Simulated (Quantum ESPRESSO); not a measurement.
# Electronic-structure run, with input and output: PtS$_{2}$ (part 1 of 2)

The run: band-structure run of PtS$_{2}$ (3 atoms in the cell). Method and program: Kohn-Sham DFT of a periodic cell, revPBE, PseudoDojo 0.4.1 SR PBE standard, no spin polarisation (Quantum ESPRESSO 7.5).

The structure derives from an entry of the Crystallography Open Database.

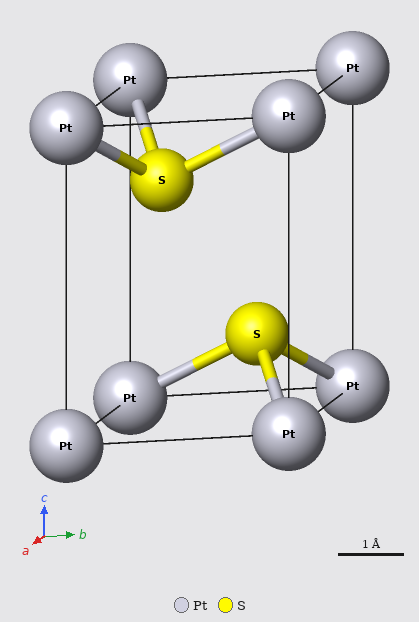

*The structure as given in the input (ball-and-stick view of the cell of the calculation, seen slightly off an axis). An atom can appear more than once, as a periodic image.*

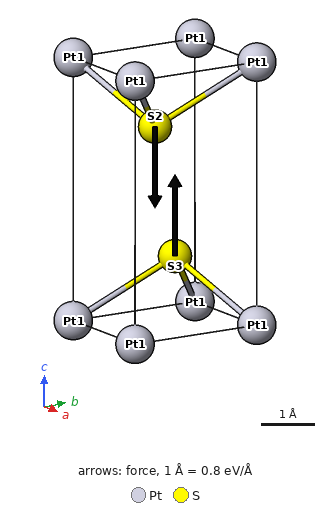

*Forces on the atoms as black arrows (ball-and-stick view of the cell of the calculation, seen slightly off an axis; atoms are numbered from 1 in the order of the input).*

The largest act on S2, S3 (1.26 eV/Å). The geometry is not a stationary point of this energy.

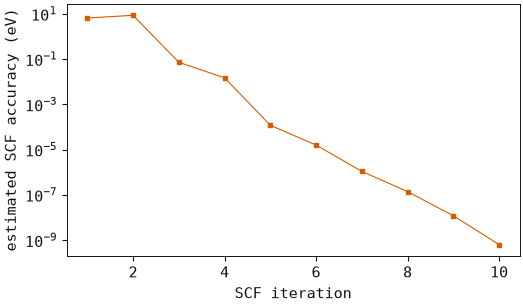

*Convergence of the self-consistent field: estimated SCF accuracy against the iteration.*

The field takes 10 iterations in all.

The input that produced these results follows, with the program's output.

### The input
```
&CONTROL
  calculation = 'scf'
  prefix = 'pwscf'
  outdir = './tmp'
  pseudo_dir = './pseudo'
  tprnfor = .true.
  tstress = .true.
  disk_io = 'low'
/
&SYSTEM
  ibrav = 0
  A = 3.5432
  nat = 3
  ntyp = 2
  ecutwfc = 84
  nbnd = 22
  input_dft = 'revpbe'
  occupations = 'smearing'
  smearing = 'fd'
  degauss = 0.00367493
/
&ELECTRONS
  conv_thr = 6d-10
  electron_maxstep = 120
  mixing_beta = 0.5
/
ATOMIC_SPECIES
Pt   195.0840 Pt.upf
S     32.0600 S.upf
CELL_PARAMETERS alat
   1.0000000000    0.0000000000    0.0000000000
  -0.5000000000    0.8660254038    0.0000000000
   0.0000000000    0.0000000000    1.4221043125
ATOMIC_POSITIONS alat
Pt     0.0000000000    0.0000000000    0.0000000000
S      0.5000000000    0.2886751346    1.0992866336
S      0.0000000000    0.5773502692    0.3228176789
K_POINTS automatic
9 9 5 0 0 0
```

### File bands.in
```
&CONTROL
  calculation = 'bands'
  prefix = 'pwscf'
  outdir = './tmp'
  pseudo_dir = './pseudo'
  disk_io = 'low'
  verbosity = 'high'
/
&SYSTEM
  ibrav = 0
  A = 3.5432
  nat = 3
  ntyp = 2
  ecutwfc = 84
  nbnd = 22
  input_dft = 'revpbe'
  occupations = 'smearing'
  smearing = 'fd'
  degauss = 0.00367493
/
&ELECTRONS
  conv_thr = 1d-08
  electron_maxstep = 120
  mixing_beta = 0.5
  diago_full_acc = .true.
/
ATOMIC_SPECIES
Pt   195.0840 Pt.upf
S     32.0600 S.upf
CELL_PARAMETERS alat
   1.0000000000    0.0000000000    0.0000000000
  -0.5000000000    0.8660254038    0.0000000000
   0.0000000000    0.0000000000    1.4221043125
ATOMIC_POSITIONS alat
Pt     0.0000000000    0.0000000000    0.0000000000
S      0.5000000000    0.2886751346    1.0992866336
S      0.0000000000    0.5773502692    0.3228176789
K_POINTS crystal
60
 0.0000000000  0.0000000000  0.0000000000 1
 0.0714285714  0.0000000000  0.0000000000 1
 0.1428571429  0.0000000000  0.0000000000 1
 0.2142857143  0.0000000000  0.0000000000 1
 0.2857142857  0.0000000000  0.0000000000 1
 0.3571428571  0.0000000000  0.0000000000 1
 0.4285714286  0.0000000000  0.0000000000 1
 0.5000000000  0.0000000000  0.0000000000 1
 0.4583333333  0.0833333333  0.0000000000 1
 0.4166666667  0.1666666667  0.0000000000 1
 0.3750000000  0.2500000000  0.0000000000 1
 0.3333333333  0.3333333333  0.0000000000 1
 0.2962962963  0.2962962963  0.0000000000 1
 0.2592592593  0.2592592593  0.0000000000 1
 0.2222222222  0.2222222222  0.0000000000 1
 0.1851851852  0.1851851852  0.0000000000 1
 0.1481481481  0.1481481481  0.0000000000 1
 0.1111111111  0.1111111111  0.0000000000 1
 0.0740740741  0.0740740741  0.0000000000 1
 0.0370370370  0.0370370370  0.0000000000 1
 0.0000000000  0.0000000000  0.0000000000 1
 0.0000000000  0.0000000000  0.1250000000 1
 0.0000000000  0.0000000000  0.2500000000 1
 0.0000000000  0.0000000000  0.3750000000 1
 0.0000000000  0.0000000000  0.5000000000 1
 0.0625000000  0.0000000000  0.5000000000 1
 0.1250000000  0.0000000000  0.5000000000 1
 0.1875000000  0.0000000000  0.5000000000 1
 0.2500000000  0.0000000000  0.5000000000 1
 0.3125000000  0.0000000000  0.5000000000 1
 0.3750000000  0.0000000000  0.5000000000 1
 0.4375000000  0.0000000000  0.5000000000 1
 0.5000000000  0.0000000000  0.5000000000 1
 0.4583333333  0.0833333333  0.5000000000 1
 0.4166666667  0.1666666667  0.5000000000 1
 0.3750000000  0.2500000000  0.5000000000 1
 0.3333333333  0.3333333333  0.5000000000 1
 0.3030303030  0.3030303030  0.5000000000 1
 0.2727272727  0.2727272727  0.5000000000 1
 0.2424242424  0.2424242424  0.5000000000 1
 0.2121212121  0.2121212121  0.5000000000 1
 0.1818181818  0.1818181818  0.5000000000 1
 0.1515151515  0.1515151515  0.5000000000 1
 0.1212121212  0.1212121212  0.5000000000 1
 0.0909090909  0.0909090909  0.5000000000 1
 0.0606060606  0.0606060606  0.5000000000 1
 0.0303030303  0.0303030303  0.5000000000 1
 0.0000000000  0.0000000000  0.5000000000 1
 0.5000000000  0.0000000000  0.5000000000 1
 0.5000000000  0.0000000000  0.4000000000 1
 0.5000000000  0.0000000000  0.3000000000 1
 0.5000000000  0.0000000000  0.2000000000 1
 0.5000000000  0.0000000000  0.1000000000 1
 0.5000000000  0.0000000000  0.0000000000 1
 0.3333333333  0.3333333333  0.0000000000 1
 0.3333333333  0.3333333333  0.1000000000 1
 0.3333333333  0.3333333333  0.2000000000 1
 0.3333333333  0.3333333333  0.3000000000 1
 0.3333333333  0.3333333333  0.4000000000 1
 0.3333333333  0.3333333333  0.5000000000 1
```

Run as:
```bash
OMP_NUM_THREADS=1 pw.x -in pw.in > pw.out
OMP_NUM_THREADS=1 pw.x -in bands.in > bands.out
```

### Output
```
This program is part of the open-source Quantum ESPRESSO suite
     for quantum simulation of materials; please cite
         "P. Giannozzi et al., J. Phys.:Condens. Matter 21 395502 (2009);
         "P. Giannozzi et al., J. Phys.:Condens. Matter 29 465901 (2017);
         "P. Giannozzi et al., J. Chem. Phys. 152 154105 (2020);
          URL
     in publications or presentations arising from this work. More details at

     IMPORTANT: XC functional enforced from input :
     Exchange-correlation= REVPBE
                           (   1   4   4   4   0   0   0)
     Any further DFT definition will be discarded
     Please, verify this is what you really want

     Message from routine setup:
     using ibrav=0 with symmetry is DISCOURAGED, use correct ibrav instead

     G-vector sticks info
     --------------------
     sticks:   dense  smooth     PW     G-vecs:    dense   smooth      PW
     Sum        1039    1039    301                38389    38389    6041

     Using Slab Decomposition

     bravais-lattice index     =            0
     lattice parameter (alat)  =       6.6957  a.u.
     unit-cell volume          =     369.6968 (a.u.)^3
     number of atoms/cell      =            3
     number of atomic types    =            2
     number of electrons       =        30.00
     number of Kohn-Sham states=           22
     kinetic-energy cutoff     =      84.0000  Ry
     charge density cutoff     =     336.0000  Ry
     scf convergence threshold =      6.0E-10
     mixing beta               =       0.5000
     number of iterations used =            8  plain     mixing
     Exchange-correlation= REVPBE
                           (   1   4   4   4   0   0   0)

     celldm(1)=   6.695678  celldm(2)=   0.000000  celldm(3)=   0.000000
     celldm(4)=   0.000000  celldm(5)=   0.000000  celldm(6)=   0.000000

     crystal axes: (cart. coord. in units of alat)
               a(1) = (   1.000000   0.000000   0.000000 )
               a(2) = (  -0.500000   0.866025   0.000000 )
               a(3) = (   0.000000   0.000000   1.422104 )

     reciprocal axes: (cart. coord. in units 2 pi/alat)
               b(1) = (  1.000000  0.577350 -0.000000 )
               b(2) = (  0.000000  1.154701  0.000000 )
               b(3) = (  0.000000 -0.000000  0.703183 )

     PseudoPot. # 1 for Pt read from file:
     Pt.upf
     Pseudo is Norm-conserving + core correction, Zval = 18.0
     Generated using ONCVPSP code by D. R. Hamann
     Using radial grid of 1374 points,  8 beta functions with:
                l(1) =   0
                l(2) =   0
                l(3) =   1
                l(4) =   1
                l(5) =   2
                l(6) =   2
                l(7) =   3
                l(8) =   3

     PseudoPot. # 2 for S  read from file:
     S.upf
     Pseudo is Norm-conserving + core correction, Zval =  6.0
     Generated using ONCVPSP code by D. R. Hamann
     Using radial grid of 1146 points,  6 beta functions with:
                l(1) =   0
                l(2) =   0
                l(3) =   1
                l(4) =   1
                l(5) =   2
                l(6) =   2

     atomic species   valence    mass     pseudopotential
     Pt               18.00   195.08400     Pt( 1.00)
     S                 6.00    32.06000     S ( 1.00)

     12 Sym. Ops., with inversion, found

   Cartesian axes

     site n.     atom                  positions (alat units)
         1        Pt     tau(   1) = (   0.0000000   0.0000000   0.0000000  )
         2        S      tau(   2) = (   0.5000000   0.2886751   1.0992866  )
         3        S      tau(   3) = (   0.0000000   0.5773503   0.3228177  )

     number of k points=    50  Fermi-Dirac smearing, width (Ry)=  0.0037
                       cart. coord. in units 2pi/alat
        k(    1) = (   0.0000000   0.0000000   0.0000000), wk =   0.0049383
        k(    2) = (   0.0000000   0.0000000   0.1406367), wk =   0.0098765
        k(    3) = (   0.0000000   0.0000000   0.2812733), wk =   0.0098765
        k(    4) = (   0.0000000   0.1283001   0.0000000), wk =   0.0296296
        k(    5) = (   0.0000000   0.1283001   0.1406367), wk =   0.0296296
        k(    6) = (   0.0000000   0.1283001   0.2812733), wk =   0.0296296
        k(    7) = (   0.0000000   0.2566001   0.0000000), wk =   0.0296296
        k(    8) = (   0.0000000   0.2566001   0.1406367), wk =   0.0296296
        k(    9) = (   0.0000000   0.2566001   0.2812733), wk =   0.0296296
        k(   10) = (   0.0000000   0.3849002   0.0000000), wk =   0.0296296
        k(   11) = (   0.0000000   0.3849002   0.1406367), wk =   0.0296296
        k(   12) = (   0.0000000   0.3849002   0.2812733), wk =   0.0296296
        k(   13) = (   0.0000000   0.5132002   0.0000000), wk =   0.0296296
        k(   14) = (   0.0000000   0.5132002   0.1406367), wk =   0.0296296
        k(   15) = (   0.0000000   0.5132002   0.2812733), wk =   0.0296296
        k(   16) = (   0.1111111   0.1924501   0.0000000), wk =   0.0296296
        k(   17) = (   0.1111111   0.1924501   0.1406367), wk =   0.0592593
        k(   18) = (   0.1111111   0.1924501   0.2812733), wk =   0.0592593
        k(   19) = (   0.1111111   0.3207501   0.0000000), wk =   0.0592593
        k(   20) = (   0.1111111   0.3207501   0.1406367), wk =   0.0592593
        k(   21) = (   0.1111111   0.3207501   0.2812733), wk =   0.0592593
        k(   22) = (   0.1111111   0.4490502   0.0000000), wk =   0.0592593
        k(   23) = (   0.1111111   0.4490502   0.1406367), wk =   0.0592593
        k(   24) = (   0.1111111   0.4490502   0.2812733), wk =   0.0592593
        k(   25) = (   0.1111111   0.5773503   0.0000000), wk =   0.0296296
        k(   26) = (   0.1111111   0.5773503   0.1406367), wk =   0.0592593
        k(   27) = (   0.1111111   0.5773503   0.2812733), wk =   0.0592593
        k(   28) = (   0.2222222   0.3849002   0.0000000), wk =   0.0296296
        k(   29) = (   0.2222222   0.3849002   0.1406367), wk =   0.0592593
        k(   30) = (   0.2222222   0.3849002   0.2812733), wk =   0.0592593
        k(   31) = (   0.2222222   0.5132002   0.0000000), wk =   0.0592593
        k(   32) = (   0.2222222   0.5132002   0.1406367), wk =   0.0592593
        k(   33) = (   0.2222222   0.5132002   0.2812733), wk =   0.0592593
        k(   34) = (   0.3333333   0.5773503   0.0000000), wk =   0.0098765
        k(   35) = (   0.3333333   0.5773503   0.1406367), wk =   0.0197531
        k(   36) = (   0.3333333   0.5773503   0.2812733), wk =   0.0197531
        k(   37) = (   0.0000000   0.1283001  -0.1406367), wk =   0.0296296
        k(   38) = (   0.0000000   0.1283001  -0.2812733), wk =   0.0296296
        k(   39) = (   0.0000000   0.2566001  -0.1406367), wk =   0.0296296
        k(   40) = (   0.0000000   0.2566001  -0.2812733), wk =   0.0296296
        k(   41) = (   0.0000000   0.3849002  -0.1406367), wk =   0.0296296
        k(   42) = (   0.0000000   0.3849002  -0.2812733), wk =   0.0296296
        k(   43) = (   0.0000000   0.5132002  -0.1406367), wk =   0.0296296
        k(   44) = (   0.0000000   0.5132002  -0.2812733), wk =   0.0296296
        k(   45) = (  -0.1111111   0.3207501  -0.1406367), wk =   0.0592593
        k(   46) = (  -0.1111111   0.3207501  -0.2812733), wk =   0.0592593
        k(   47) = (  -0.1111111   0.4490502  -0.1406367), wk =   0.0592593
        k(   48) = (  -0.1111111   0.4490502  -0.2812733), wk =   0.0592593
        k(   49) = (  -0.2222222   0.5132002  -0.1406367), wk =   0.0592593
        k(   50) = (  -0.2222222   0.5132002  -0.2812733), wk =   0.0592593

     Dense  grid:    38389 G-vectors     FFT dimensions: (  40,  40,  60)

     Initial potential from superposition of free atoms

     starting charge      29.9998, renormalised to      30.0000
     Starting wfcs are   18 randomized atomic wfcs +    4 random wfcs

     Self-consistent Calculation

     iteration #  1     ecut=    84.00 Ry     beta= 0.50
     Davidson diagonalization with overlap
     ethr =  1.00E-02,  avg # of iterations =  6.0

     total energy              =    -305.23376000 Ry
     estimated scf accuracy    <       0.48820507 Ry

     iteration #  2     ecut=    84.00 Ry     beta= 0.50
     Davidson diagonalization with overlap
     ethr =  1.63E-03,  avg # of iterations =  2.2

     total energy              =    -305.35181545 Ry
     estimated scf accuracy    <       0.63714710 Ry

     iteration #  3     ecut=    84.00 Ry     beta= 0.50
     Davidson diagonalization with overlap
     ethr =  1.63E-03,  avg # of iterations =  1.7

     total energy              =    -305.45411454 Ry
     estimated scf accuracy    <       0.00535813 Ry

     iteration #  4     ecut=    84.00 Ry     beta= 0.50
     Davidson diagonalization with overlap
     ethr =  1.79E-05,  avg # of iterations =  8.0

     total energy              =    -305.45507432 Ry
     estimated scf accuracy    <       0.00108260 Ry

     iteration #  5     ecut=    84.00 Ry     beta= 0.50
     Davidson diagonalization with overlap
     ethr =  3.61E-06,  avg # of iterations =  3.0

     total energy              =    -305.45520426 Ry
     estimated scf accuracy    <       0.00000861 Ry

     iteration #  6     ecut=    84.00 Ry     beta= 0.50
     Davidson diagonalization with overlap
     ethr =  2.87E-08,  avg # of iterations =  3.6

     total energy              =    -305.45521014 Ry
     estimated scf accuracy    <       0.00000119 Ry

     iteration #  7     ecut=    84.00 Ry     beta= 0.50
     Davidson diagonalization with overlap
     ethr =  3.97E-09,  avg # of iterations =  2.0

     total energy              =    -305.45521049 Ry
     estimated scf accuracy    <       0.00000008 Ry

     iteration #  8     ecut=    84.00 Ry     beta= 0.50
     Davidson diagonalization with overlap
     ethr =  2.61E-10,  avg # of iterations =  2.3

     total energy              =    -305.45521051 Ry
     estimated scf accuracy    <       0.00000001 Ry

     iteration #  9     ecut=    84.00 Ry     beta= 0.50
     Davidson diagonalization with overlap
     ethr =  4.76E-11,  avg # of iterations =  2.0

     total energy              =    -305.45521052 Ry
     estimated scf accuracy    <          9.0E-10 Ry

     iteration # 10     ecut=    84.00 Ry     beta= 0.50
     Davidson diagonalization with overlap
     ethr =  2.99E-12,  avg # of iterations =  2.9

     End of self-consistent calculation

          k = 0.0000 0.0000 0.0000 (  4755 PWs)   bands (ev):

   -88.5898 -42.7813 -42.7813 -42.6056  -4.4861  -1.2505   4.0447   4.0447
     4.1956   7.1148   7.1148   9.3029   9.9177   9.9177  10.9485  13.5339
    13.5339  15.9229  16.9515  18.9628  18.9628  23.0792

          k = 0.0000 0.0000 0.1406 (  4786 PWs)   bands (ev):

   -88.5898 -42.7813 -42.7813 -42.6056  -4.4016  -1.4870   4.0517   4.0517
     4.5858   7.1069   7.1069   9.1667   9.8517   9.8517  10.6138  13.6893
    13.6893  16.0460  17.5389  18.8719  18.8719  22.2558

          k = 0.0000 0.0000 0.2813 (  4810 PWs)   bands (ev):
```

Time and hardware: the revPBE band structure behind this (3 atoms in its input) took 2.3 min of wall time on one thread of Intel Xeon at 2.6 GHz (Ice Lake). The host was shared with other jobs, which can slow a run.
